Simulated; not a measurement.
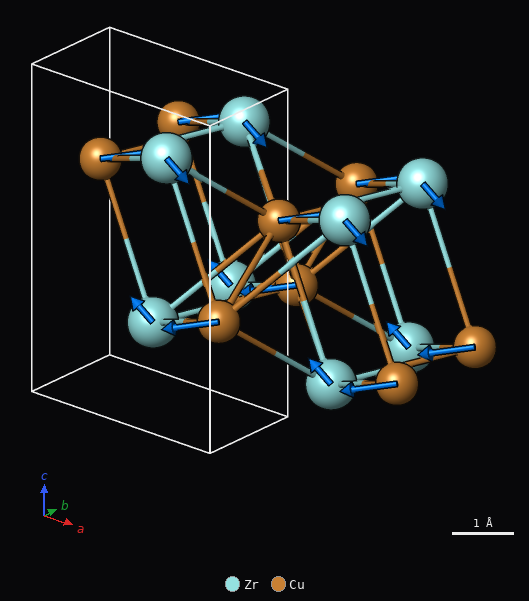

A relaxation of crystalline ZrCu (set up in P2_1/m). The starting structure is drawn; blue arrows show the displacements (the part carried along by the change of the cell is left out), magnified 30 times.

Style: ball-and-stick. Shown: the cell of the calculation, repeated 2 × 2 × 1 with one cell outlined, slightly off an axis.

Method: DFT PBE, scalar-relativistic, plane waves, PAW. Set-up: plane-wave cutoff 420 eV; k-point mesh 14 × 10 × 8; occupations gaussian; smearing width 0.1 eV; no spin polarisation; cell and atoms relaxed; force threshold 0.005 eV/Å; at most 80 steps.

Q: Which element moves most?

A: Copper: up to 0.035 Å, against 0.020 Å for zirconium.

Q: Describe the change and its energy.

A: The energy falls by 1.9 meV per atom in 3 accepted moves (5 points after the start). Largest force component: 0.1 eV/Å at the start, 0.00086 eV/Å at the end. Pressure: −0.93 GPa at the start and 0.01 GPa at the end. The line search rejected the trial step at point 1 of the run, counted from 0. The SCF was repeated once at an unchanged geometry on a basis and grid sized afresh for the cell, which shifted the energy by less than 0.05 meV per atom at most. The largest moves relative to the cell, 0.035 Å, are those of Cu atoms. Largest moves by element: Cu 0.035 Å, Zr 0.020 Å. Cell: a 3.242 → 3.244 Å (+0.1 %), b unchanged at 4.138 Å, c 5.510 → 5.496 Å (−0.2 %), β 105.9° → 107.0°. Volume −0.8 %. Among the contacts that change: Zr–Zr 3.297 → 3.333 Å, Zr–Zr 3.375 → 3.341 Å, Cu–Zr 2.948 → 2.917 Å, Cu–Zr 2.795 → 2.767 Å. The space group stays P2_1/m (No. 11). Cost: 3 min on 2 threads of Intel(R) Xeon(R) Platinum 8375C CPU @ 2.90GHz (Ice Lake), with other jobs on the host, peak memory 0.99 GiB.
